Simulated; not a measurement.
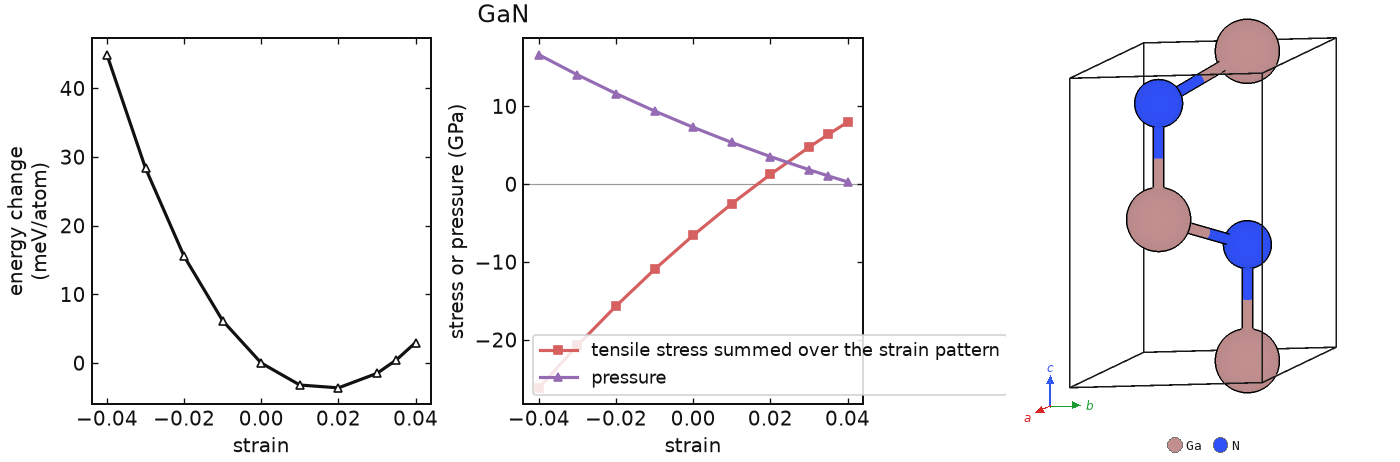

Calculation: homogeneous strain of a crystal along one Voigt pattern with engineering shear, fractional coordinates fixed, by plane-wave density functional theory with PAW datasets, free energies less that of the undisturbed cell, pressure positive in compression; scalar-relativistic. Level: PBE, no spin polarisation.

wave cutoff 420 eV; k mesh 12×12×6; occupations Gaussian; smearing width 0.05 eV; k shift (0, 0, 0) (mesh steps); start as given; strain pattern (0, 1, 0, 0, 0, 0) (xx yy zz yz xz xy with engineering shear).

Structure:
```xyz
4
Lattice="3.1800 0.0000 0.0000 -1.5900 2.7540 0.0000 0.0000 0.0000 5.1660" Properties=species:S:1:pos:R:3 pbc="T T T"
Ga    0.0000    1.8360    0.0000
Ga    1.5900    0.9180    2.5830
N     0.0000    1.8360    1.9373
N     1.5900    0.9180    4.5203
```

Energy change, tensile stress summed over the strain pattern and pressure against strain for GaN, space group P6_3mc (No. 186). The cell is drawn beside the plot.

The energy falls towards positive values, so the start isn't a stationary minimum along this path. The energy change is 44.89 meV/atom at strain −0.040 and 2.99 meV/atom at 0.040; the lowest computed point is at strain 0.020 (−3.61 meV/atom), in a single well. The tensile stress summed over the strain pattern rises from −26.2 GPa at strain −0.040 to 8.0 GPa at 0.040, and changes sign near 0.017. The pressure falls from 16.6 GPa at strain −0.040 to 0.3 GPa at 0.040. The slope of stress against strain at the start, which at zero pressure is the clamped-ion constant C22, is 421 GPa.

Caveats: reference crystal is not relaxed.

Run times: 10 of the runs behind this (PBE single point; inputs of 4 atoms) needed 2.5 to 11 s of wall time each (median 6.8 s), on 1 to 2 threads of Arm Neoverse V2 or Intel Xeon 6975P-C (Granite Rapids). Launch command of the longest: `dft run input.yaml --threads 1 --pin off --max-ram 2560MiB --backend cpu --events-out ev --progress --plain --runs-dir out`. The hosts were shared, and the program was a development build.
